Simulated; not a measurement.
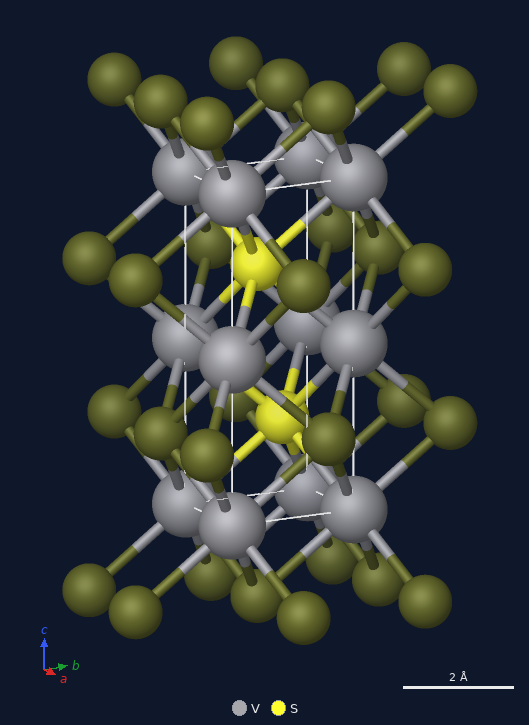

View slightly off an axis, drawn as a ball-and-stick model. The outline marks the conventional unit cell. The first bonded neighbours in the surrounding cells are also shown, in fainter colours. Cell: a = 3.17 Å, b = 3.17 Å, c = 6.12 Å, α = 90.00°, β = 90.00°, γ = 120.00°.

Starting structure: a structure as deposited in the Crystallography Open Database. Earlier steps of the study, as a rule a relaxation of our own, may have changed the cell and positions, so they can lie some per cent off the listed ones. It went into a calculation with the program.

### Describe the arrangement of the atoms.

It has the composition VS. Space group: P6_3/mmc (No. 194). Lattice: primitive hexagonal. Structure type: nickel arsenide (NiAs) type. Content of the cell: 2 V, 2 S (Z = 2). About every V there are six S in a distorted octahedral arrangement at about 2.4 Å. Each S atom is coordinated by six V in a trigonal prismatic arrangement at about 2.4 Å. Some metal-metal contacts may not be counted. The bonds build a three-dimensional framework.

Level of theory and settings: DFT PBE, scalar-relativistic, plane waves, PAW, wavefunction cutoff 420 eV, k-point mesh 18×18×8, Gaussian smearing of 0.1 eV, no spin polarisation.

### Classify it as metallic or gapped, with the value.

No gap: in this calculation bands cross the Fermi level.

### How charged are the atoms, by the Bader scheme?

V +1.21 e; S -1.21 e.

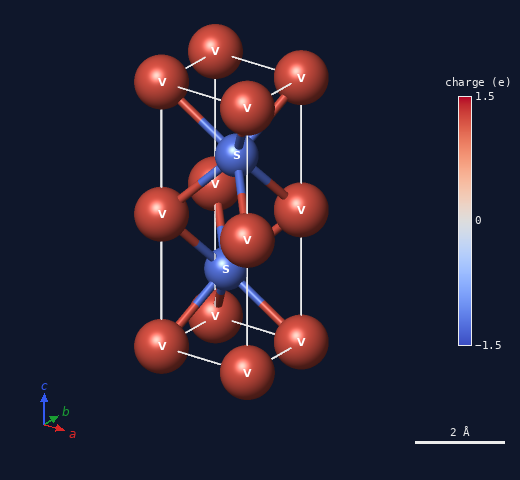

The atoms coloured by those charges. The run's cell of 4 atoms is drawn.

### Is this an equilibrium geometry for the method given?

Yes. All forces vanish to within 0.01 eV/Å. The pressure is 0.0 GPa, close to zero.

The PBE single point behind this (4 atoms in its input) took 53 s of wall time on one thread of Arm Neoverse V2, with a peak memory of 0.55 GiB. Command: `dft run input.yaml --threads 1 --pin off --max-ram 2560MiB --backend cpu --events-out ev --progress --plain --runs-dir out`. The host was shared, and the program was a development build.
